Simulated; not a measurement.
The structure in question:

```cif
data_structure
_symmetry_space_group_name_H-M 'P 1'
_symmetry_Int_Tables_number 1
_cell_length_a 4.4104
_cell_length_b 4.4104
_cell_length_c 4.3922
_cell_angle_alpha 90.000
_cell_angle_beta 90.000
_cell_angle_gamma 90.000
_cell_volume 85.44
loop_
_atom_site_label
_atom_site_type_symbol
_atom_site_fract_x
_atom_site_fract_y
_atom_site_fract_z
_atom_site_occupancy
Ca1 Ca 0.00000 0.00000 0.00000 1
Ca2 Ca 0.50000 0.50000 0.50000 1
```

**What would you see if this were drawn?**

The element is calcium. Strictly the space group is I4/mmm (No. 139, within 0.01 Å). It is a distorted form of a body-centred cubic structure, space group Im-3m (No. 229) within 0.25 Å: body-centred cubic (W type). The cell holds two atoms. The neighbours of Ca are eight Ca in a cubic arrangement at 3.81 Å. The bonds build a three-dimensional framework.

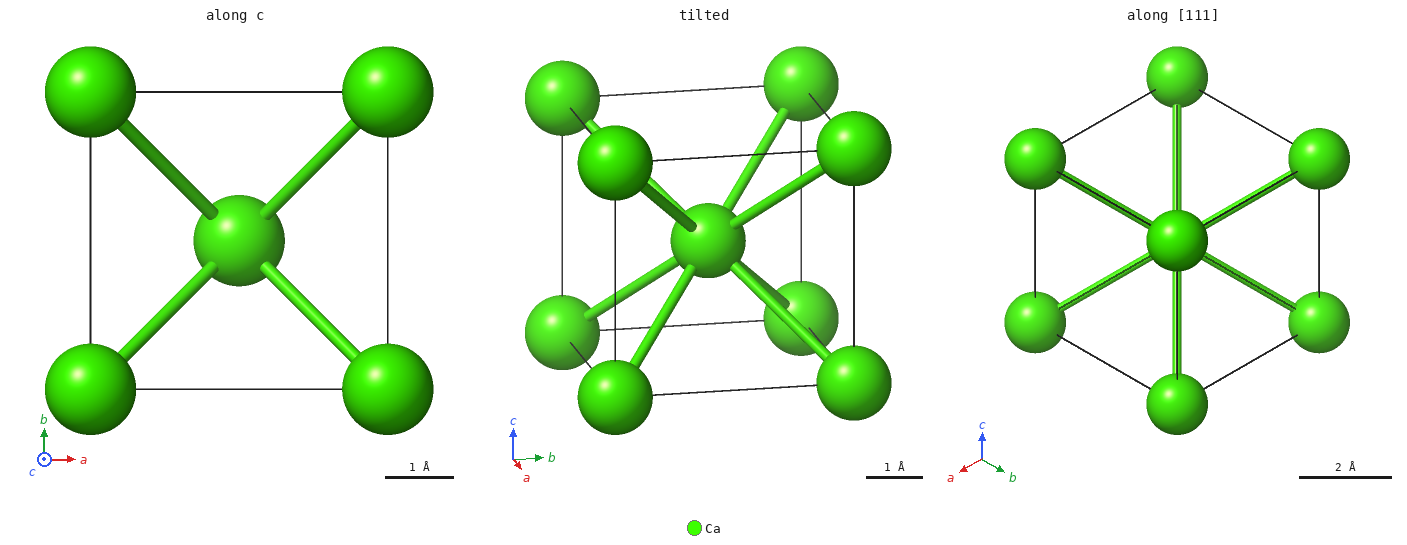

The crystal in a ball-and-stick representation, seen along the c axis, slightly off an axis and along [111]. The frame is the drawn cell (a repeat of the simulation cell); atoms at its boundary are shown with their periodic copies. Colours: calcium green.

The initial geometry was a structure based on an entry of the Materials Project. Earlier steps of the study may have refined or changed the cell and positions. It was the input of a calculation with the program.

Cost: the PBE single point behind this took 0.39 s of wall time on 2 threads of Arm Neoverse V2, with a peak memory of 0.26 GiB. The command was `dft run input.yaml --threads 2 --pin off --max-ram 5120MiB --backend cpu --events-out ev --progress --plain --runs-dir out`. The host was shared, so the time is rough. The program was a development build.
